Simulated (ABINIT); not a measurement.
# C: Bethe–Salpeter calculation (part 1 of 2)

The run: Bethe–Salpeter calculation of C (C2/m, 2 atoms in the cell). Method and program: Kohn-Sham DFT of a periodic cell, AM05, PseudoDojo NC SR PBEsol v0.4.1 standard, BSE, no spin polarisation (ABINIT 10.8.3).

The structure derives from a Materials Project entry.

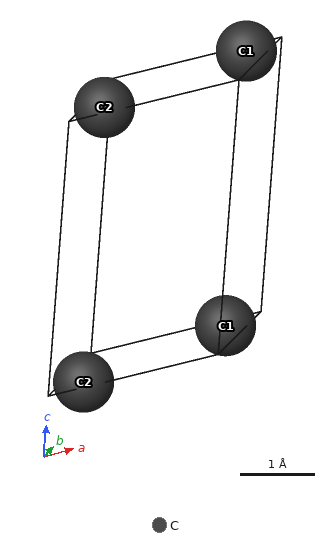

The input geometry (ball-and-stick view of the reduced cell, seen slightly off an axis; atoms are numbered from 1 in the order of the input). An atom can appear more than once, as a periodic image. Near neighbours in the periodic cell (some may lie outside the picture): C has 3 C at 1.42 Å.

### Input
```
ndtset 3

pp_dirpath "./"
pseudos "C.upf"

acell 4.6420265239 4.6420265239 7.1139220251
rprim
     0.8660124494    -0.5000224370     0.0000000000
     0.8660124494     0.5000224370     0.0000000000
    -0.3663329314     0.0000000000     0.9304838437
ntypat 1
znucl 6
natom 2
typat 1 1
chkprim 0
chksymtnons 0
tolsym 1.0e-6
xred
   0.1666444700   0.1666444700   0.9999069600
   0.8333555300   0.8333555300   0.0000930400

ecut 41.0

kptopt 1
ngkpt 7 7 5
nshiftk 1
shiftk 0.11 0.21 0.31
chksymbreak 0
istwfk *1

ixc -120135

occopt 1

nstep 80
diemac 6.0

iomode 3
prteig 0
prtebands 0

nband1 4
tolvrs1 1.0e-12
prtden1 1
prtwf1 0
ngkpt1 7 7 5
nshiftk1 1
shiftk1 0.0 0.0 0.0

iscf2 -2
getden2 1
nband2 13
nbdbuf2 4
tolwfr2 1.0e-12
nstep2 120
prtden2 0

optdriver3 99
getwfk3 2
getden3 1
bs_calctype3 1
mbpt_sciss3 1.2 eV
bs_exchange_term3 1
bs_coulomb_term3 20
mdf_epsinf3 11.19
bs_coupling3 0
bs_algorithm3 2
bs_haydock_niter3 200
bs_haydock_tol3 0.02 0.0
bs_loband3 2
nband3 7
ecutwfn3 25.0
ecuteps3 4.0
bs_freq_mesh3 0.0 12.0 0.05 eV
zcut3 0.2 eV
inclvkb3 2
```

Hardware: 1 thread of Intel Xeon @ 2.50GHz (Skylake/Cascade Lake), 16 GiB of memory available, shared host.

Launched with:
```bash
abinit run.abi > log 2>&1
```

### Log
```
.Version 10.8.3 of ABINIT
 DATASET    1 : space group C2/m (# 12); Bravais mC (1-face-center monocl.)
================================================================================
 Values of the parameters that define the memory need for DATASET  1.
     intxc =       0    ionmov =       0      iscf =       7    lmnmax =       4
     lnmax =       4     mgfft =      45  mpssoang =       2    mqgrid =    3001
     natom =       2  nloc_mem =       1    nspden =       1   nspinor =       1
    nsppol =       1      nsym =       4    n1xccc =    2501    ntypat =       1
    occopt =       1   xclevel =       2
       mpw =        1569          nfft =       40500          nkpt =          72
================================================================================
================================================================================

 DATASET    2 : space group C2/m (# 12); Bravais mC (1-face-center monocl.)
================================================================================
 Values of the parameters that define the memory need for DATASET  2.
     intxc =       0    ionmov =       0      iscf =      -2    lmnmax =       4
     lnmax =       4     mgfft =      45  mpssoang =       2    mqgrid =    3001
     natom =       2  nloc_mem =       1    nspden =       1   nspinor =       1
    nsppol =       1      nsym =       4    n1xccc =    2501    ntypat =       1
    occopt =       1   xclevel =       2
       mpw =        1568          nfft =       40500          nkpt =         245
================================================================================
================================================================================

 DATASET    3 : space group C2/m (# 12); Bravais mC (1-face-center monocl.)
================================================================================
 Values of the parameters that define the memory need for DATASET  3.
     intxc =       0    ionmov =       0      iscf =       7    lmnmax =       4
     lnmax =       4     mgfft =      36  mpssoang =       2    mqgrid =    3001
     natom =       2  nloc_mem =       1    nspden =       1   nspinor =       1
    nsppol =       1      nsym =       4    n1xccc =    2501    ntypat =       1
    occopt =       1   xclevel =       2
       mpw =         752          nfft =       20736          nkpt =         245
================================================================================
================================================================================

--------------------------------------------------------------------------------
------------- Echo of variables that govern the present computation ------------
--------------------------------------------------------------------------------
 -outvars: echo values of preprocessed input variables --------
            acell      4.6420265239E+00  4.6420265239E+00  7.1139220251E+00 Bohr
              amu      1.20110000E+01
  bs_coulomb_term1         11
  bs_coulomb_term2         11
  bs_coulomb_term3         20
     bs_freq_mesh1     0.00000000E+00  0.00000000E+00  3.67493222E-04 Hartree
     bs_freq_mesh2     0.00000000E+00  0.00000000E+00  3.67493222E-04 Hartree
     bs_freq_mesh3     0.00000000E+00  4.40991866E-01  1.83746611E-03 Hartree
 bs_haydock_niter1        100
 bs_haydock_niter2        100
 bs_haydock_niter3        200
        bs_loband1          0
        bs_loband2          0
        bs_loband3          2
          chkprim           0
      chksymbreak           0
      chksymtnons           0
           diemac      6.00000000E+00
             ecut1     4.10000000E+01 Hartree
             ecut2     4.10000000E+01 Hartree
             ecut3     2.50000000E+01 Hartree
          ecuteps1     0.00000000E+00 Hartree
          ecuteps2     0.00000000E+00 Hartree
          ecuteps3     4.00000000E+00 Hartree
          ecutwfn1     0.00000000E+00 Hartree
          ecutwfn2     0.00000000E+00 Hartree
          ecutwfn3     2.50000000E+01 Hartree
           getden1          0
           getden2          1
           getden3          1
           getwfk1          0
           getwfk2          0
           getwfk3          2
             iscf1          7
             iscf2         -2
             iscf3          7
              ixc     -120135
           jdtset        1    2    3
                       outvar_i_n : Printing only first  50 k-points.
         kptrlatt        7    0    0      0    7    0      0    0    5
          kptrlen      3.24941857E+01
       mbpt_sciss1     0.00000000E+00 Hartree
       mbpt_sciss2     0.00000000E+00 Hartree
       mbpt_sciss3     4.40991866E-02 Hartree
       mdf_epsinf1     0.00000000E+00
       mdf_epsinf2     0.00000000E+00
       mdf_epsinf3     1.11900000E+01
            natom           2
            nband1          4
            nband2         13
            nband3          7
           nbdbuf1          0
           nbdbuf2          4
           nbdbuf3          0
           ndtset           3
            ngfft1         30      30      45
            ngfft2         30      30      45
            ngfft3         24      24      36
             nkpt1         72
             nkpt2        245
             nkpt3        245
           npweps1          0
           npweps2          0
           npweps3         41
            nstep1         80
            nstep2        120
            nstep3         80
             nsym           4
           ntypat           1
        optdriver1          0
        optdriver2          0
        optdriver3         99
           prtden1          1
           prtden2          0
           prtden3          1
        prtebands           0
           prteig           0
            prtwf1          0
            prtwf2          1
            prtwf3          1
            rprim      8.6601244940E-01 -5.0002243700E-01  0.0000000000E+00
                       8.6601244940E-01  5.0002243700E-01  0.0000000000E+00
                      -3.6633293140E-01  0.0000000000E+00  9.3048384370E-01
           shiftk1     0.00000000E+00  0.00000000E+00  0.00000000E+00
           shiftk2     1.10000000E-01  2.10000000E-01  3.10000000E-01
           shiftk3     1.10000000E-01  2.10000000E-01  3.10000000E-01
          spgroup          12
           tolsym      1.00000000E-06
           tolvrs1     1.00000000E-12
           tolvrs2     0.00000000E+00
           tolvrs3     0.00000000E+00
           tolwfr1     0.00000000E+00
           tolwfr2     1.00000000E-12
           tolwfr3     0.00000000E+00
            typat      1  1
                       outvars : Printing only first  50 k-points.
           xangst     -6.6992899156E-01 -4.0408420749E-18  3.5025041729E+00
                       3.5454999733E+00 -1.9541407686E-17  3.2590331029E-04
            xcart     -1.2659823178E+00 -7.6360848397E-18  6.6187736417E+00
                       6.7000239289E+00 -3.6927908642E-17  6.1586799998E-04
             xred      1.6664447000E-01  1.6664447000E-01  9.9990696000E-01
                       8.3335553000E-01  8.3335553000E-01  9.3040000000E-05
             zcut1     3.67493260E-03 Hartree
             zcut2     3.67493260E-03 Hartree
             zcut3     7.34986444E-03 Hartree
            znucl        6.00000

================================================================================

 chkinp: Checking input parameters for consistency, jdtset=   1.

 chkinp: Checking input parameters for consistency, jdtset=   2.

 chkinp: Checking input parameters for consistency, jdtset=   3.

================================================================================
== DATASET  1 ==================================================================

--- !DatasetInfo
iteration_state: {dtset: 1, }
dimensions: {natom: 2, nkpt: 72, mband: 4, nsppol: 1, nspinor: 1, nspden: 1, mpw: 1569, }
cutoff_energies: {ecut:  41.0, pawecutdg:  -1.0, }
electrons: {nelect:   8.00000000E+00, charge:   0.00000000E+00, occopt:   1.00000000E+00, tsmear:   1.00000000E-02, }
meta: {optdriver: 0, ionmov: 0, optcell: 0, iscf: 7, paral_kgb: 0, }
...

 Real(R)+Recip(G) space primitive vectors, cartesian coordinates (Bohr,Bohr^-1):
 R(1)=  4.0200528 -2.3211174  0.0000000  G(1)=  0.1243765 -0.2154135  0.0489672
 R(2)=  4.0200528  2.3211174  0.0000000  G(2)=  0.1243765  0.2154135  0.0489672
 R(3)= -2.6060639  0.0000000  6.6193895  G(3)=  0.0000000  0.0000000  0.1510713
 Unit cell volume ucvol=  1.2353124E+02 bohr^3
 Angles (23,13,12)=  1.08496630E+02  1.08496630E+02  6.00029689E+01 degrees

 getcut: wavevector=  0.0000  0.0000  0.0000  ngfft=  30  30  45
         ecut(hartree)=     41.000   => boxcut(ratio)=   2.14738

--- Pseudopotential description ------------------------------------------------
- pspini: atom type   1  psp file is ./C.upf
   6.00000   4.00000  180301                  znucl, zion, pspdat
12 -116133 1 -1 1248                          pspcod,pspxc,lmax,lloc,mmax
     nproj     2     2

   6.95854787E+01                                ecore*ucvol(ha*bohr**3)
--------------------------------------------------------------------------------

================================================================================

--- !BeginCycle
iteration_state: {dtset: 1, }
solver: {iscf: 7, nstep: 80, nline: 4, wfoptalg: 0, }
tolerances: {tolvrs: 1.00E-12, }
...

     iter   Etot(hartree)      deltaE(h)  residm     vres2
 ETOT  1  -11.959741536806    -1.196E+01 5.038E-02 2.851E+02
 ETOT  2  -11.990716326952    -3.097E-02 1.521E-04 3.965E+00
 ETOT  3  -11.990950136974    -2.338E-04 2.697E-05 5.748E-01
 ETOT  4  -11.990966657831    -1.652E-05 9.672E-07 4.678E-03
 ETOT  5  -11.990966789685    -1.319E-07 2.134E-07 7.696E-05
 ETOT  6  -11.990966796302    -6.617E-09 9.695E-09 6.541E-07
 ETOT  7  -11.990966796726    -4.241E-10 2.119E-09 1.857E-08
 ETOT  8  -11.990966796768    -4.179E-11 1.182E-10 1.423E-09
 ETOT  9  -11.990966796772    -4.530E-12 2.842E-11 1.365E-11
 ETOT 10  -11.990966796773    -5.400E-13 2.150E-12 5.985E-12
 ETOT 11  -11.990966796773    -1.954E-13 5.016E-13 8.914E-14

 At SCF step   11       vres2   =  8.91E-14 < tolvrs=  1.00E-12 =>converged.

 Cartesian components of stress tensor (hartree/bohr^3)
  sigma(1 1)= -6.02184559E-05  sigma(3 2)=  0.00000000E+00
  sigma(2 2)= -5.81536680E-05  sigma(3 1)=  9.81312401E-07
  sigma(3 3)= -5.76567680E-05  sigma(2 1)=  0.00000000E+00

--- !ResultsGS
iteration_state: {dtset: 1, }
comment   : Summary of ground state results
lattice_vectors:
- [  4.0200528,  -2.3211174,   0.0000000, ]
- [  4.0200528,   2.3211174,   0.0000000, ]
- [ -2.6060639,   0.0000000,   6.6193895, ]
lattice_lengths: [   4.64203,    4.64203,    7.11392, ]
lattice_angles: [108.497, 108.497,  60.003, ] # degrees, (23, 13, 12)
lattice_volume:   1.2353124E+02
convergence: {deltae: -1.954E-13, res2:  8.914E-14, residm:  5.016E-13, diffor: null, }
etotal    :  -1.19909668E+01
entropy   :   0.00000000E+00
fermie    :   1.33942655E-01
cartesian_stress_tensor: # hartree/bohr^3
- [ -6.02184559E-05,   0.00000000E+00,   9.81312401E-07, ]
- [  0.00000000E+00,  -5.81536680E-05,   0.00000000E+00, ]
- [  9.81312401E-07,   0.00000000E+00,  -5.76567680E-05, ]
pressure_GPa:   1.7263E+00
xred      :
- [  1.6664E-01,   1.6664E-01,   9.9991E-01,  C]
- [  8.3336E-01,   8.3336E-01,   9.3040E-05,  C]
cartesian_forces: # hartree/bohr
- [ -5.46213408E-05,   8.99877619E-22,   1.50978424E-04, ]
- [  5.46213408E-05,  -8.99877619E-22,  -1.50978424E-04, ]
force_length_stats: {min:   1.60555210E-04, max:   1.60555210E-04, mean:   1.60555210E-04, }
...

 Integrated electronic density in atomic spheres:
 ------------------------------------------------
 Atom  Sphere_radius  Integrated_density
    1        2.00000          4.81261339
    2        2.00000          4.81261339
================================================================================

 ----iterations are completed or convergence reached----
```
